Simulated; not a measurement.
Consider HfO$_{2}$.

```
CELL_PARAMETERS angstrom
3.68399 0.00000 0.00000
0.00000 3.68399 0.00000
0.00000 0.00000 5.14532
ATOMIC_POSITIONS crystal
Hf 0.50000 0.50000 0.50000
Hf 0.00000 0.00000 0.00000
O 0.00000 0.50000 0.69174
O 0.50000 0.00000 0.80826
O 0.50000 0.00000 0.30826
O 0.00000 0.50000 0.19174
```

Space group P4₂/nmc; a cell that goes back to a database of computed crystals (as listed there, or changed since), not necessarily the ambient phase; started from the database structure prototype, which need not be the ambient phase; changed on purpose from its base cell (epitaxial xy strain +3.0%); computed pressure about −11 GPa in this cell.

These are results of an electronic-structure code, DFT, HSE06, plane waves, PAW, not measurements.

> What will maps of the valence pseudo-density and electron localisation function show?

Hf–O (2.09 Å): ρ at the midpoint is about 0.76 e/Å³; the ELF peaks at about 0.85 in the valence shell of O, 0.6 Å from its nucleus, and drops to about 0.20 between the two atoms; no localised pair shows between them.

> Does the calculation make it a metal, or give it a gap?

It is gapped, with a Kohn–Sham gap of 5.8 eV on the k-point mesh (the band edges may lie off the mesh, which would make the gap smaller).

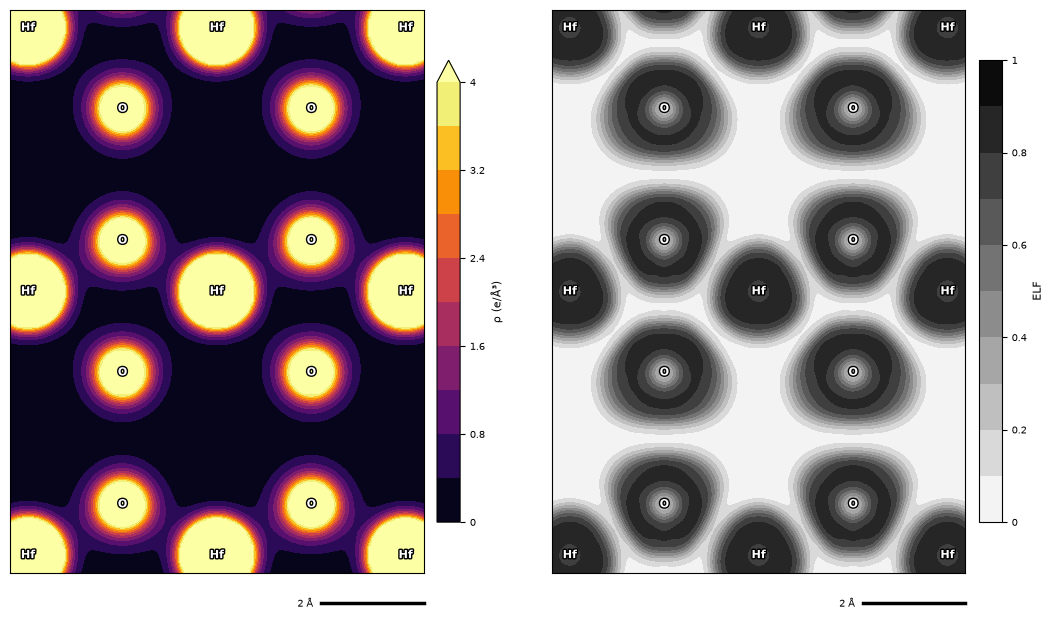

Computed valence pseudo-density and electron localisation function on the (010) plane of the conventional cell, in this order. 

In a PAW calculation such maps are meaningful between the atoms, not at the nuclei.

Timing: the HSE06 single point behind this (6 atoms in its input) took 49 s on one NVIDIA H100 GPU, with 2 threads of AMD EPYC 7R13 (Zen 3). The host was shared with other jobs. The program was a development build.
